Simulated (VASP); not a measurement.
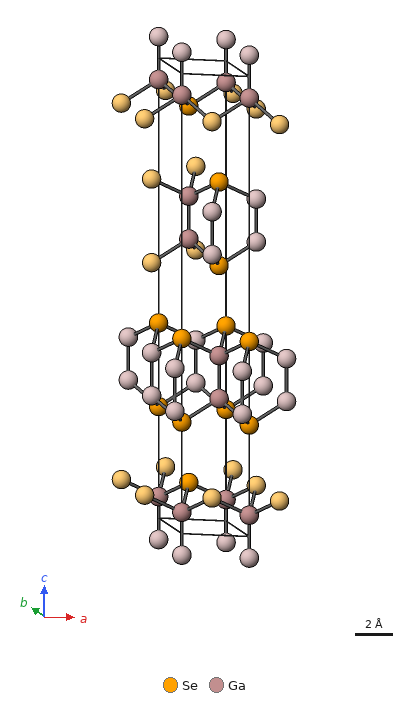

Fig. 1: The structure (ball-and-stick view of the cell 3 times as large as that of the calculation, set on its symmetry axes, seen slightly off an axis; neighbours outside the cell are drawn fainter).

# Band-structure run, with input and output: GaSe (part 1 of 2)

System: GaSe (4 atoms in the cell).
Method: Kohn-Sham DFT of a periodic cell, r2SCAN, VASP PAW PBE potentials, recommended (VASP 6.6.1).

The structure derives from a Materials Project entry. The run did not end well.

INCAR
```
ALGO = Normal ; EDIFF = 1E-6
ENCUT = 520 ; ISIF = 2
ISMEAR = 0 ; LASPH = T
LCHARG = F ; LMIXTAU = T
LREAL = F ; LWAVE = F
METAGGA = R2SCAN ; NBANDS = 27
NELM = 100 ; PREC = Accurate
SIGMA = 0.02
```

KPOINTS
```
k-points
0
Gamma
  8 8 8
```

KPOINTS_OPT
```
path GLB1,BZGX,QFP1Z,LP
15
line-mode
reciprocal
 0.0000000000  0.0000000000  0.0000000000  G
 0.5000000000  0.0000000000  0.0000000000  L

 0.5000000000  0.0000000000  0.0000000000  L
 0.5000000000  0.1771106304 -0.1771106304  B1

 0.8228893696  0.5000000000  0.1771106304  B
 0.5000000000  0.5000000000  0.5000000000  Z

 0.5000000000  0.5000000000  0.5000000000  Z
 0.0000000000  0.0000000000  0.0000000000  G

 0.0000000000  0.0000000000  0.0000000000  G
 0.3385553152  0.0000000000 -0.3385553152  X

 0.6614446848  0.3385553152  0.0000000000  Q
 0.5000000000  0.5000000000  0.0000000000  F

 0.5000000000  0.5000000000  0.0000000000  F
 0.6614446848  0.6614446848  0.1771106304  P1

 0.6614446848  0.6614446848  0.1771106304  P1
 0.5000000000  0.5000000000  0.5000000000  Z

 0.5000000000  0.0000000000  0.0000000000  L
 0.8228893696  0.3385553152  0.3385553152  P
```

POSCAR
```
GaSe
1.0
    1.8870902652      1.0895120726      8.7046986292
   -1.8870902652      1.0895120726      8.7046986292
    0.0000000000     -2.1790241452      8.7046986292
Se Ga
2 2
Direct
    0.5759746700      0.5759746700      0.5759746700
    0.7576723700      0.7576723700      0.7576723700
    0.9535395200      0.9535395200      0.9535395200
    0.0468134400      0.0468134400      0.0468134400
```

Run on 1 thread of Intel Xeon (Granite Rapids), 176 GiB of memory available, shared host.

Launched with:
```bash
cat potpaw_PBE.64/Se/POTCAR potpaw_PBE.64/Ga_d/POTCAR > POTCAR
mpirun -np 1 vasp_std > vasp.out
```

OSZICAR
```
N       E                     dE             d eps       ncg     rms          rms(c)
DAV:   1     0.246837296878E+03    0.24684E+03   -0.18318E+04  3548   0.194E+03
DAV:   2    -0.200217754932E+02   -0.26686E+03   -0.25703E+03  3793   0.452E+02
DAV:   3    -0.575882774495E+02   -0.37567E+02   -0.37050E+02  4471   0.135E+02
DAV:   4    -0.589942905847E+02   -0.14060E+01   -0.14017E+01  4089   0.273E+01
DAV:   5    -0.590240004939E+02   -0.29710E-01   -0.29678E-01  4301   0.376E+00    0.548E+00
DAV:   6    -0.570485283131E+02    0.19755E+01   -0.99225E-01  4682   0.181E+01    0.352E+00
DAV:   7    -0.530983819018E+02    0.39501E+01   -0.85377E-01  3678   0.581E+00    0.140E+00
DAV:   8    -0.539913592990E+02   -0.89298E+00   -0.52392E-01  3684   0.469E+00    0.322E-01
DAV:   9    -0.542208730825E+02   -0.22951E+00   -0.95155E-02  3690   0.210E+00    0.335E-01
DAV:  10    -0.542386426827E+02   -0.17770E-01   -0.19284E-02  3884   0.106E+00    0.222E-01
DAV:  11    -0.542220221471E+02    0.16621E-01   -0.31369E-02  3633   0.147E+00    0.682E-02
DAV:  12    -0.542568500193E+02   -0.34828E-01   -0.11495E-02  3636   0.771E-01    0.848E-02
DAV:  13    -0.542564260366E+02    0.42398E-03   -0.37998E-04  4178   0.133E-01    0.781E-02
DAV:  14    -0.542546712614E+02    0.17548E-02   -0.21209E-03  3606   0.438E-01    0.580E-02
DAV:  15    -0.542570096895E+02   -0.23384E-02   -0.15495E-03  3582   0.315E-01    0.631E-02
DAV:  16    -0.542570611608E+02   -0.51471E-04   -0.13632E-04  3645   0.123E-01    0.293E-02
DAV:  17    -0.542570497380E+02    0.11423E-04   -0.69104E-05  3894   0.726E-02    0.636E-03
DAV:  18    -0.542570565267E+02   -0.67887E-05   -0.32015E-05  3615   0.534E-02    0.186E-02
DAV:  19    -0.542570825700E+02   -0.26043E-04   -0.11827E-05  3138   0.315E-02    0.145E-02
DAV:  20    -0.542570827847E+02   -0.21470E-06   -0.82402E-07  2878   0.118E-02
   1 F= -.54257083E+02 E0= -.54257083E+02  d E =-.954731E-21
       N       E                     dE             ncg
DAV:   1    -0.180402816330E+03   -0.40133E+05     3557
DAV:   2    -0.181036050473E+05   -0.17923E+05     3780
DAV:   3    -0.206981981985E+05   -0.25946E+04     4450
DAV:   4    -0.207980030139E+05   -0.99805E+02     4003
DAV:   5    -0.208002308653E+05   -0.22279E+01     4282
DAV:   6    -0.208003266101E+05   -0.95745E-01     4910
DAV:   7    -0.208003277548E+05   -0.11447E-02     4455
DAV:   8    -0.208003277689E+05   -0.14164E-04     3531
DAV:   9    -0.208003277704E+05   -0.14873E-05     2716
DAV:  10    -0.208003277710E+05   -0.56819E-06     2260
       N       E                     dE             ncg
```

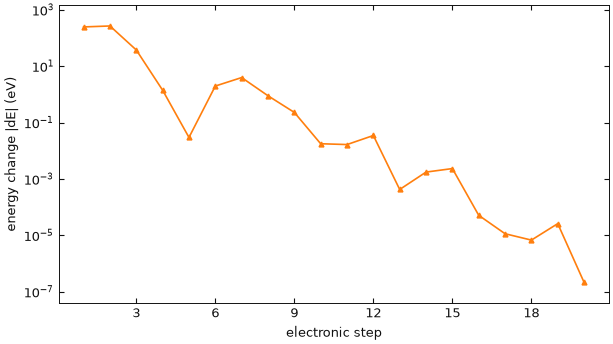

Fig. 2: Convergence of the self-consistent field: energy change |dE| against the electronic step. It takes 20 electronic steps. The density is held fixed in the first few steps, and dE rises again when its update begins.

Parts of OUTCAR
```
EDIFF = 1E-6
   ENCUT = 520
   ISIF = 2
   ISMEAR = 0
   LASPH = T
   LREAL = F
   METAGGA = R2SCAN
   NELM = 100
   PREC = Accurate

 ion  position               nearest neighbor table
   1  0.576  0.576  0.576-   3 2.47   3 2.47   3 2.47
   2  0.758  0.758  0.758-   4 2.47   4 2.47   4 2.47
   3  0.954  0.954  0.954-   4 2.44   1 2.47   1 2.47   1 2.47
   4  0.047  0.047  0.047-   3 2.44   2 2.47   2 2.47   2 2.47

  LATTYP: Found a trigonal (rhomboedric) cell.
 ALAT       =     8.9732895000
 COS(alpha) =     0.9115471185

  Lattice vectors:

 A1 = (   1.8870902652,   1.0895120726,   8.7046986292)
 A2 = (  -1.8870902652,   1.0895120726,   8.7046986292)
 A3 = (   0.0000000000,  -2.1790241452,   8.7046986292)

Analysis of symmetry for initial positions (statically):
=====================================================================
 Subroutine PRICEL returns:
 Original cell was already a primitive cell.

 Routine SETGRP: Setting up the symmetry group for a
 trigonal (rhombohedral) supercell.

 Subroutine GETGRP returns: Found  6 space group operations
 (whereof  6 operations were pure point group operations)
 out of a pool of 12 trial point group operations.

The static configuration has the point symmetry C_3v.

Analysis of symmetry for dynamics (positions and initial velocities):
=====================================================================
 Subroutine PRICEL returns:
 Original cell was already a primitive cell.

 Routine SETGRP: Setting up the symmetry group for a
 trigonal (rhombohedral) supercell.

 Subroutine GETGRP returns: Found  6 space group operations
 (whereof  6 operations were pure point group operations)
 out of a pool of 12 trial point group operations.

The dynamic configuration has the point symmetry C_3v.

 Subroutine INISYM returns: Found  6 space group operations
 (whereof  6 operations are pure point group operations),
 and found     1 'primitive' translations

----------------------------------------------------------------------------------------

                                     Primitive cell

  volume of cell :     107.3816

  direct lattice vectors                    reciprocal lattice vectors
     1.887090265  1.089512073  8.704698629     0.264958179  0.152973676  0.038293495
    -1.887090265  1.089512073  8.704698629    -0.264958179  0.152973676  0.038293495
     0.000000000 -2.179024145  8.704698629     0.000000000 -0.305947352  0.038293495

  length of vectors
     8.973289500  8.973289500  8.973289500     0.308334516  0.308334516  0.308334516

  position of ions in fractional coordinates (direct lattice)
     0.575974670  0.575974670  0.575974670
     0.757672370  0.757672370  0.757672370
     0.953539520  0.953539520  0.953539520
     0.046813440  0.046813440  0.046813440

  ion indices of the primitive-cell ions
   primitive index   ion index
                 1           1
                 2           2
                 3           3
                 4           4

----------------------------------------------------------------------------------------

 KPOINTS: k-points

Automatic generation of k-mesh.
 Grid dimensions read from file:
 generate k-points for:    8    8    8

 Generating k-lattice:

  Cartesian coordinates                     Fractional coordinates (reciprocal lattice)
     0.033119772  0.019121709  0.004786687     0.125000000  0.000000000  0.000000000
    -0.033119772  0.019121709  0.004786687     0.000000000  0.125000000  0.000000000
     0.000000000 -0.038243419  0.004786687     0.000000000  0.000000000  0.125000000

  Length of vectors
     0.038541815  0.038541815  0.038541815

  Shift w.r.t. Gamma in fractional coordinates (k-lattice)
     0.000000000  0.000000000  0.000000000

 Subroutine IBZKPT returns following result:
 ===========================================

 Found     65 irreducible k-points:

 Following reciprocal coordinates:
            Coordinates               Weight
  0.000000  0.000000  0.000000      1.000000
  0.125000  0.000000  0.000000      6.000000
  0.250000  0.000000  0.000000      6.000000
  0.375000  0.000000  0.000000      6.000000
  0.500000  0.000000  0.000000      3.000000
  0.125000  0.125000  0.000000      6.000000
  0.250000  0.125000  0.000000     12.000000
  0.375000  0.125000  0.000000     12.000000
  0.500000  0.125000  0.000000     12.000000
 -0.375000  0.125000 -0.000000     12.000000
 -0.250000  0.125000 -0.000000     12.000000
 -0.125000  0.125000  0.000000      6.000000
  0.250000  0.250000  0.000000      6.000000
  0.375000  0.250000  0.000000     12.000000
  0.500000  0.250000  0.000000     12.000000
 -0.375000  0.250000 -0.000000     12.000000
 -0.250000  0.250000  0.000000      6.000000
  0.375000  0.375000  0.000000      6.000000
  0.500000  0.375000  0.000000     12.000000
 -0.375000  0.375000  0.000000      6.000000
  0.500000  0.500000  0.000000      3.000000
  0.125000  0.125000  0.125000      2.000000
  0.250000  0.125000  0.125000      6.000000
  0.375000  0.125000  0.125000      6.000000
 [... further k-points ...]
```
